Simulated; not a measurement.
# NaAl₁₆N₁₆ (charge +1): nudged elastic band (part 2 of 2)

Continued. System: NaAl₁₆N₁₆ (defect cell, 33 atoms in the cell, total charge +1). Method: DFT PBE, scalar-relativistic, plane waves, PAW, no spin polarisation; cutoff 420 eV, 2×2×2 k-mesh, Gaussian smearing of 0.02 eV. The structure derives from a Materials Project entry. It belongs to a series of runs on one base structure; here: climbing-image band for the jump of Na by 2.51 A.

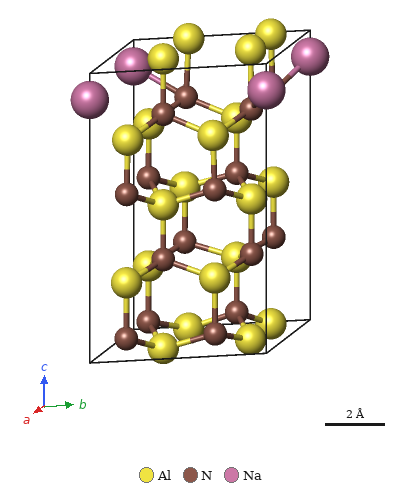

The structure as given in the input (ball-and-stick view of the cell of the calculation, seen slightly off an axis). An atom can appear more than once, as a periodic image.

```
SCF converged after 6 iterations
Free energy (F): -16275.486858 eV
Harris-Foulkes:  -16275.486858 eV  (|F-HF|=6.68e-9)
Internal energy: -16275.486858 eV  (E = F + TS)
E sigma→0 (E₀):  -16275.486858 eV
Fermi energy:    9.242221 eV
--- Per-component energies (eV) ---
  E_band       = 88.712747
  E_kinetic    = 2665.909404
  E_local      = -5140.869636  (includes V_loc(G=0)·N_el)
  E_nonlocal   = 1004.180758
  E_hartree    = 1868.788306
  E_xc         = -1662.150658
  E_vxc        = -1769.681855  (∫ρ·V_xc dr)
  E_paw        = -9783.936779  (= ΣΔE_a)
  E_vpaw       = -408.403767  (= ΣTr[D̂ρ^β])
  E_aug_tail   = 0.001516  (compensation charges beyond the density's cutoff)
  E_ewald      = -5227.409769
  E_smearing   = -0.000000  (= −TS)
  E_closure    = 0.000000  (closes the sum)
  E_deformation_potential = 17.529881  (in the stress; not in F)
  Σ components = -16275.486858   (vs F -16275.486858, Δ=0.00e0)
--- Forces (eV/Å), atoms counted from 1 ---
  atom   1  Al     0.00000643     0.01047017     0.00640857
  atom   2  Al    -0.00000699     0.00047654     0.01396599
  atom   3  Al     0.00905827    -0.00522857     0.00639828
  atom   4  Al     0.00041711    -0.00023921     0.01397132
  atom   5  Al    -0.00000175     0.00000547     0.01510754
  atom   6  Al     0.00000979    -0.00000937     0.01185995
  atom   7  Al    -0.00905918    -0.00523641     0.00640559
  atom   8  Al    -0.00041855    -0.00023197     0.01396641
  atom   9  Al     0.01206196     0.00701797    -0.01602210
  atom  10  Al    -0.01178158    -0.00679559     0.00630723
  atom  11  Al     0.00000134     0.00001983     0.00191423
  atom  12  Al     0.00000478    -0.00000372    -0.00524809
  atom  13  Al    -0.01205814     0.00700413    -0.01600197
  atom  14  Al     0.01178291    -0.00679958     0.00630516
  atom  15  Al    -0.00000973    -0.01395953    -0.01601938
  atom  16  Al    -0.00000276     0.01360081     0.00630222
  atom  17  N     -0.00001657     0.00994178     0.00198733
  atom  18  N     -0.00000250    -0.00226111    -0.00652814
  atom  19  N      0.00861988    -0.00498274     0.00202144
  atom  20  N     -0.00195744     0.00112949    -0.00653235
  atom  21  N     -0.00000505    -0.00001535    -0.01007253
  atom  22  N     -0.00000157     0.00000007    -0.00386974
  atom  23  N     -0.00863020    -0.00496927     0.00200794
  atom  24  N      0.00195565     0.00113144    -0.00652909
  atom  25  N      0.00194948     0.00112933    -0.00328146
  atom  26  N     -0.00233171    -0.00135119     0.00339242
  atom  27  N      0.00000315    -0.00000659    -0.00103705
  atom  28  N      0.00000049    -0.00000203    -0.01475636
  atom  29  N     -0.00195184     0.00112815    -0.00327966
  atom  30  N      0.00232416    -0.00134467     0.00338418
  atom  31  N     -0.00000201    -0.00225494    -0.00328027
  atom  32  N      0.00000179     0.00270159     0.00339447
  atom  33  Na     0.00004040    -0.00006508    -0.01264216
  max |Σ_I F_I| component: 1.32e-7 eV/Å
--- Band table (eV; the first three rows and the last of 8) ---
  k-point 0: bands = ["-44.0717", "-16.3311", "-16.3311", "-15.9140", "-7.9046", "-7.1254", "-6.8541", "-6.2183", "-5.8200", "-5.8200", "-5.6942", "-5.4779", "-5.4131", "-5.4131", "-5.3791", "-5.1703", "-5.1703", "-5.0759", "-4.9559", "-4.9559", "1.2496", "1.5738", "1.5738", "1.6859", "1.8460", "1.8460", "2.0300", "2.0696", "2.0696", "2.2079", "3.1983", "3.1983", "3.3660", "3.6063", "4.0041", "4.0513", "4.0513", "4.1256", "5.1754", "5.1754", "5.3615", "5.3898", "5.4740", "5.4740", "5.8300", "5.8300", "5.8534", "5.9185", "5.9185", "5.9315", "6.0472", "6.0472", "6.1184", "6.1184", "6.1548", "6.1593", "6.4739", "6.4739", "6.6319", "6.6319", "6.8238", "6.8528", "6.8528", "6.9004", "6.9004", "7.2254", "7.2254", "7.3444", "11.1400", "12.0398", "12.0398", "12.2033", "12.5802", "12.5802", "12.8382", "12.9757", "13.0694", "13.0694", "13.1760", "13.2120", "13.2120", "13.5837", "13.9133", "13.9320", "14.8936", "14.8936", "15.4475", "16.2231", "16.2231", "16.4327", "16.4327", "16.4420", "16.7612", "17.0590", "17.3142", "17.3142", "17.7195", "17.7597", "17.9060", "17.9188", "17.9188"]
  k-point 1: bands = ["-44.0717", "-16.3311", "-16.3311", "-15.9140", "-7.8275", "-7.4129", "-6.6279", "-5.9984", "-5.8262", "-5.8052", "-5.8052", "-5.6433", "-5.4620", "-5.4620", "-5.3062", "-5.1212", "-5.1212", "-5.1046", "-4.9701", "-4.9701", "1.4771", "1.5231", "1.5231", "1.8220", "1.8220", "1.8772", "2.0743", "2.2713", "2.4341", "2.4341", "2.6205", "2.6614", "2.6614", "2.8969", "4.2941", "4.6238", "4.6238", "4.8805", "4.9352", "4.9352", "5.3427", "5.3427", "5.4418", "5.5062", "5.5062", "5.6727", "5.7080", "6.0269", "6.0269", "6.1926", "6.2456", "6.2456", "6.2497", "6.3169", "6.3169", "6.3581", "6.4824", "6.4824", "6.5271", "6.5831", "6.5831", "6.6278", "6.7198", "6.7198", "7.0291", "7.0291", "7.1776", "7.1776", "11.6608", "11.8851", "11.8851", "12.3095", "12.3697", "12.3725", "12.3725", "12.5800", "12.9787", "12.9787", "13.3055", "13.3206", "13.3206", "13.3636", "13.9768", "14.1127", "15.6382", "15.6382", "15.9407", "16.4727", "16.4727", "16.4728", "16.5357", "16.5357", "16.7484", "16.7484", "16.8420", "17.3225", "17.3848", "17.7554", "18.0127", "18.0127", "18.1368"]
  k-point 2: bands = ["-44.0717", "-16.3323", "-16.3313", "-15.9140", "-7.5201", "-6.8944", "-6.6504", "-6.2758", "-6.2119", "-6.0275", "-5.8889", "-5.8682", "-5.5702", "-5.4514", "-5.4302", "-5.2172", "-5.1940", "-5.1263", "-4.9550", "-4.8865", "1.8837", "2.1418", "2.3335", "2.4595", "2.4991", "2.5950", "2.8207", "2.8730", "3.1313", "3.2187", "3.3293", "3.3331", "3.4003", "3.5622", "3.7646", "3.8252", "3.8647", "3.9619", "4.3540", "4.3997", "4.4649", "4.5367", "4.6008", "4.6305", "4.8667", "5.0128", "5.4636", "5.5699", "5.5743", "5.6668", "5.7560", "5.8399", "5.8737", "5.8947", "5.9278", "6.0442", "6.1509", "6.3233", "6.3630", "6.3690", "6.4601", "6.4678", "6.4836", "6.6315", "6.8574", "6.9558", "7.0178", "7.0860", "12.6275", "12.7366", "12.8354", "13.3602", "13.4871", "13.6181", "13.7058", "13.8283", "13.8763", "13.9238", "14.0640", "14.2071", "14.5754", "14.7179", "15.0493", "15.1297", "15.1509", "15.4444", "15.5839", "15.8708", "16.0796", "16.1378", "16.2168", "16.3174", "16.3337", "16.3971", "16.6348", "16.7029", "16.9055", "17.0560", "17.2614", "17.4929", "17.5044"]
  k-point 7: bands = ["-44.0717", "-16.3323", "-16.3313", "-15.9140", "-7.4973", "-6.7883", "-6.7608", "-6.5761", "-6.1772", "-5.8644", "-5.8024", "-5.6235", "-5.5356", "-5.5160", "-5.4385", "-5.3953", "-5.1418", "-5.0933", "-5.0416", "-4.9266", "1.9873", "2.1989", "2.4414", "2.5790", "2.6283", "2.6459", "2.7086", "2.7573", "2.7822", "2.8758", "2.8836", "3.0667", "3.5654", "4.0503", "4.0936", "4.1687", "4.1760", "4.2488", "4.2644", "4.3527", "4.4838", "4.6579", "4.7829", "4.7893", "4.8473", "4.9367", "4.9780", "5.0993", "5.3421", "5.3909", "5.4852", "5.4929", "5.6648", "5.9579", "6.0167", "6.1472", "6.1872", "6.4185", "6.5028", "6.5658", "6.6352", "6.6935", "6.7425", "6.8305", "6.8389", "6.8610", "6.8832", "6.9509", "12.6406", "12.7274", "12.9504", "13.2110", "13.3852", "13.4437", "13.6211", "13.6752", "14.1622", "14.3908", "14.4142", "14.4681", "14.6394", "14.7197", "14.7445", "14.9113", "15.2986", "15.3275", "15.5332", "15.6847", "15.7767", "15.9330", "16.0020", "16.1719", "16.4743", "16.6340", "16.7886", "16.8008", "16.8542", "17.1878", "17.2826", "17.3454", "17.4337"]
this run last wrote the band of iteration 5 to [file]
--- NEB band (7 images, 5 band iterations, 188 SCF iterations) ---
  forward barrier  = 3.279103 eV
  backward barrier = 3.279103 eV
  lagrangian_above_aufbau_ev (what the smearing adds, to first order; not taken off the barriers): saddle image +0.000000 eV, end points +0.000000 and +0.000000 eV
  climbing image's point = of an order that was not read
  energies are F+E_penalty+E_count in eV, relative to image 0
  image     s (Å)  Δ vs image 0  max|band force component| (eV/Å)
      0    0.0000      0.000000                                 —
      1    0.4435      0.799721                          2.176e-2
      2    0.8871      2.443298                          2.146e-2
  *   3    1.3309      3.279103                          1.749e-2
      4    1.7779      2.404057                          1.908e-2
      5    2.2249      0.740271                          1.931e-2
      6    2.6719      0.000000                                 —
  climbing-image geometry (image 3):
  cell:  # Å, volume = 340.6446 Å³
    - [3.1302084199, -5.4216800216, 0.0]
    - [-6.2604168399, 0.0, 0.0]
    - [0.0, 0.0, -10.0360866438]
  atoms:
    - { symbol: Al, position: [0.34055233045108035, 0.1702759453469354, 0.2539392880248464] }
    - { symbol: Al, position: [0.3353395998886196, 0.16766935969669444, 0.7504575060651478] }
    - { symbol: Al, position: [0.829724099526369, 0.170275900718268, 0.2539392683943561] }
    - { symbol: Al, position: [0.8323307029436047, 0.1676695950977096, 0.7504576341092355] }
    - { symbol: Al, position: [0.3333335106501957, 0.6666664317547448, 0.2646593732833879] }
    - { symbol: Al, position: [0.33333355075718873, 0.6666665480982867, 0.7422126709181324] }
    - { symbol: Al, position: [0.8297241024490357, 0.6594477650160739, 0.25393927825737345] }
    - { symbol: Al, position: [0.8323308820938573, 0.6646605899591022, 0.7504576356407163] }
    - { symbol: Al, position: [0.18620785416347702, 0.3724133728776917, -0.0035185744892584905] }
    - { symbol: Al, position: [0.16472010347189345, 0.3294390711122549, 0.5005919987511386] }
    - { symbol: Al, position: [0.6666672550451549, 0.3333334370288922, -0.0032854359395901615] }
    - { symbol: Al, position: [0.6666671704239436, 0.33333334490293054, 0.5052259227235978] }
    - { symbol: Al, position: [0.18620753493856682, 0.8137940238918543, -0.003518238105533103] }
    - { symbol: Al, position: [0.1647201055997016, 0.8352803844763055, 0.500591936025523] }
    - { symbol: Al, position: [0.6275864192747919, 0.8137928480856172, -0.003518687739394644] }
    - { symbol: Al, position: [0.6705612874067884, 0.835280321620788, 0.5005919720964934] }
    - { symbol: N, position: [0.3516984786454656, 0.1758487861010615, 0.060609426652820306] }
    - { symbol: N, position: [0.3317592641827431, 0.1658792691682096, 0.5620338678461565] }
    - { symbol: N, position: [0.8241506428358821, 0.17584916958549934, 0.060609756861272804] }
    - { symbol: N, position: [0.8341209451357622, 0.165879278446664, 0.5620338722271517] }
    - { symbol: N, position: [0.33333329412792306, 0.6666663366109562, 0.07396698604114452] }
    - { symbol: N, position: [0.3333336531801553, 0.6666664981796024, 0.5554065211422976] }
    - { symbol: N, position: [0.8241510721071997, 0.6483014154934903, 0.06060961094738561] }
    - { symbol: N, position: [0.8341210342127179, 0.6682411216637518, 0.5620338973262307] }
    - { symbol: N, position: [0.16497138075392226, 0.32994186799103786, 0.31003387791410997] }
    - { symbol: N, position: [0.1685416056742922, 0.3370822318738528, 0.8113249967710181] }
    - { symbol: N, position: [0.666666925572506, 0.3333332846208455, 0.31648405186602896] }
    - { symbol: N, position: [0.666667041102684, 0.3333332548956819, 0.8076719524745087] }
    - { symbol: N, position: [0.16497141289043982, 0.8350289396597073, 0.31003383921231387] }
    - { symbol: N, position: [0.1685416979372832, 0.831458659959811, 0.8113251075967275] }
    - { symbol: N, position: [0.6700583797184578, 0.8350289206978488, 0.3100338856747546] }
    - { symbol: N, position: [0.6629177665500386, 0.8314585736439173, 0.8113250533520031] }
    - { symbol: Na, position: [-5.877617395256069e-7, -8.262608590825554e-8, 1.0336975704779041] }
```

The last band as extended XYZ (Å, eV, eV/Å):
```
33
Lattice="3.1302 -5.4217 0.0000 -6.2604 0.0000 0.0000 0.0000 0.0000 -10.0361" Properties=species:S:1:pos:R:3:forces:R:3 image=0 energy=-16278.76596
Al    0.0000   -1.8080   -2.5304    0.0001   0.0006   0.0000
Al    0.0001   -1.8658   -7.4674   -0.0006  -0.0001  -0.0027
Al    1.5645   -4.5177   -2.5304    0.0004  -0.0002   0.0004
Al    1.5144   -4.4888   -7.4674   -0.0002   0.0000  -0.0028
Al   -3.1302   -1.8072   -2.6632    0.0000   0.0000  -0.0009
Al   -3.1302   -1.8072   -7.4916    0.0001   0.0000  -0.0017
Al   -1.5645   -4.5177   -2.5304   -0.0005  -0.0003   0.0000
Al   -1.5143   -4.4888   -7.4674   -0.0002   0.0005  -0.0026
Al   -1.6724   -0.9656   -0.1283   -0.0006   0.0001  -0.0006
Al   -1.5590   -0.9001   -5.0194    0.0001   0.0004  -0.0003
Al    0.0000   -3.6144   -0.0050    0.0008  -0.0003   0.0020
Al    0.0000   -3.6145   -4.9828    0.0003  -0.0001  -0.0007
Al   -4.5881   -0.9655   -0.1286    0.0005  -0.0004   0.0011
Al   -4.7014   -0.9001   -5.0195   -0.0002   0.0001   0.0007
Al   -3.1302   -3.4906   -0.1284   -0.0004   0.0005  -0.0003
Al   -3.1302   -3.6215   -5.0195   -0.0003  -0.0003  -0.0002
N     0.0000   -1.7946   -0.5973   -0.0003   0.0001  -0.0013
N     0.0000   -1.8148   -5.5935    0.0001  -0.0007   0.0018
N     1.5760   -4.5244   -0.5973    0.0000  -0.0001  -0.0012
N     1.5586   -4.5143   -5.5935   -0.0005   0.0003   0.0019
N    -3.1302   -1.8072   -0.7598    0.0002  -0.0001   0.0029
N    -3.1302   -1.8072   -5.5835   -0.0001   0.0000   0.0005
N    -1.5760   -4.5244   -0.5973   -0.0002   0.0002  -0.0014
N    -1.5585   -4.5143   -5.5935    0.0006   0.0003   0.0017
N    -1.5531   -0.8967   -3.1141   -0.0001  -0.0002   0.0000
N    -1.5944   -0.9205   -8.1354   -0.0015  -0.0007   0.0012
N     0.0000   -3.6145   -3.0871   -0.0001   0.0000   0.0010
N     0.0000   -3.6145   -8.1264    0.0001  -0.0001  -0.0014
N    -4.7073   -0.8967   -3.1141    0.0001   0.0000  -0.0002
N    -4.6660   -0.9205   -8.1355    0.0017  -0.0010   0.0009
N    -3.1302   -3.6283   -3.1141    0.0001   0.0002   0.0000
N    -3.1302   -3.5807   -8.1354   -0.0002   0.0017   0.0011
Na    0.0000    0.0000   -9.1188    0.0008  -0.0003   0.0010
33
Lattice="3.1302 -5.4217 0.0000 -6.2604 0.0000 0.0000 0.0000 0.0000 -10.0361" Properties=species:S:1:pos:R:3:forces:R:3 image=3 energy=-16275.48686
Al    0.0000   -1.8464   -2.5486    0.0000   0.0105   0.0064
Al    0.0000   -1.8181   -7.5317    0.0000   0.0005   0.0140
Al    1.5312   -4.4985   -2.5486    0.0091  -0.0052   0.0064
Al    1.5557   -4.5126   -7.5317    0.0004  -0.0002   0.0140
Al   -3.1302   -1.8072   -2.6561    0.0000   0.0000   0.0151
Al   -3.1302   -1.8072   -7.4489    0.0000   0.0000   0.0119
Al   -1.5312   -4.4985   -2.5486   -0.0091  -0.0052   0.0064
Al   -1.5557   -4.5126   -7.5317   -0.0004  -0.0002   0.0140
Al   -1.7486   -1.0096    0.0353    0.0121   0.0070  -0.0160
Al   -1.5468   -0.8931   -5.0240   -0.0118  -0.0068   0.0063
Al    0.0000   -3.6145    0.0330    0.0000   0.0000   0.0019
Al    0.0000   -3.6145   -5.0705    0.0000   0.0000  -0.0052
Al   -4.5118   -1.0096    0.0353   -0.0121   0.0070  -0.0160
Al   -4.7136   -0.8931   -5.0240    0.0118  -0.0068   0.0063
Al   -3.1302   -3.4026    0.0353    0.0000  -0.0140  -0.0160
Al   -3.1302   -3.6356   -5.0240    0.0000   0.0136   0.0063
N     0.0000   -1.9068   -0.6083    0.0000   0.0099   0.0020
N     0.0000   -1.7987   -5.6406    0.0000  -0.0023  -0.0065
N     1.4789   -4.4683   -0.6083    0.0086  -0.0050   0.0020
N     1.5725   -4.5223   -5.6406   -0.0020   0.0011  -0.0065
N    -3.1302   -1.8072   -0.7423    0.0000   0.0000  -0.0101
N    -3.1302   -1.8072   -5.5741    0.0000   0.0000  -0.0039
N    -1.4789   -4.4683   -0.6083   -0.0086  -0.0050   0.0020
N    -1.5725   -4.5223   -5.6406    0.0020   0.0011  -0.0065
N    -1.5492   -0.8944   -3.1115    0.0019   0.0011  -0.0033
N    -1.5827   -0.9138   -8.1425   -0.0023  -0.0014   0.0034
N     0.0000   -3.6145   -3.1763    0.0000   0.0000  -0.0010
N     0.0000   -3.6145   -8.1059    0.0000   0.0000  -0.0148
N    -4.7112   -0.8944   -3.1115   -0.0020   0.0011  -0.0033
N    -4.6777   -0.9138   -8.1425    0.0023  -0.0013   0.0034
N    -3.1302   -3.6328   -3.1115    0.0000  -0.0023  -0.0033
N    -3.1302   -3.5941   -8.1425    0.0000   0.0027   0.0034
Na    0.0000    0.0000  -10.3743    0.0000  -0.0001  -0.0126
33
Lattice="3.1302 -5.4217 0.0000 -6.2604 0.0000 0.0000 0.0000 0.0000 -10.0361" Properties=species:S:1:pos:R:3:forces:R:3 image=6 energy=-16278.76596
Al    0.0000   -1.9310   -2.6376   -0.0001  -0.0006   0.0011
Al    0.0000   -1.8002   -7.5285    0.0000   0.0002   0.0007
Al    1.4578   -4.4561   -2.6374   -0.0003   0.0006  -0.0006
Al    1.5712   -4.5216   -7.5285    0.0004   0.0001  -0.0003
Al   -3.1302   -1.8072   -2.5140    0.0001  -0.0008   0.0020
Al   -3.1302   -1.8072   -7.4919    0.0000  -0.0003  -0.0007
Al   -1.4578   -4.4561   -2.6374    0.0003   0.0007  -0.0004
Al   -1.5712   -4.5216   -7.5285   -0.0004   0.0001  -0.0001
Al   -1.6158   -0.9330    0.0597   -0.0004   0.0005  -0.0027
Al   -1.5658   -0.9040   -5.0394    0.0005   0.0002   0.0000
Al    0.0000   -3.6145    0.0354    0.0000  -0.0001  -0.0017
Al    0.0000   -3.6145   -5.1722    0.0000  -0.0001  -0.0009
Al   -4.6446   -0.9330    0.0596    0.0004   0.0004  -0.0026
Al   -4.6947   -0.9040   -5.0394   -0.0006   0.0002   0.0000
Al   -3.1302   -3.5559    0.0597   -0.0001   0.0002  -0.0027
Al   -3.1302   -3.6137   -5.0394    0.0000  -0.0005   0.0004
N     0.0000   -1.8410   -0.6084    0.0000  -0.0020   0.0009
N     0.0000   -1.7934   -5.6231    0.0000   0.0000  -0.0002
N     1.5358   -4.5012   -0.6084   -0.0014   0.0009   0.0012
N     1.5771   -4.5250   -5.6232   -0.0002   0.0000   0.0000
N    -3.1302   -1.8072   -0.5993    0.0000  -0.0001  -0.0014
N    -3.1302   -1.8072   -5.5961    0.0000   0.0001   0.0010
N    -1.5358   -4.5012   -0.6084    0.0014   0.0009   0.0011
N    -1.5771   -4.5250   -5.6232    0.0002   0.0000   0.0000
N    -1.5542   -0.8973   -3.1063   -0.0001   0.0003  -0.0013
N    -1.5717   -0.9074   -8.1026   -0.0005  -0.0004   0.0018
N     0.0000   -3.6144   -3.2688    0.0000  -0.0002   0.0029
N     0.0000   -3.6145   -8.0925    0.0000   0.0001   0.0005
N    -4.7062   -0.8973   -3.1063    0.0000   0.0003  -0.0014
N    -4.6888   -0.9074   -8.1026    0.0005  -0.0004   0.0017
N    -3.1302   -3.6271   -3.1063    0.0000  -0.0001  -0.0012
N    -3.1302   -3.6069   -8.1026    0.0000   0.0006   0.0019
Na    0.0000    0.0000  -11.6278    0.0001  -0.0009   0.0010
```

Results in brief:

- outcome: converged
- highest image above the start: 3.279 eV
- highest image above the end: 3.279 eV
- electrons treated: 136
- hardware: 4 threads of Arm Neoverse V1, 24 GiB of memory available, shared host
- wall time: 2.9 min (CPU time 7.7 min)
- peak memory: 2.1 GiB

The cell is charged and computed with a neutralising background, so its energy and pressure depend on the cell and aren't those of a real crystal. The order of the saddle point was not checked.
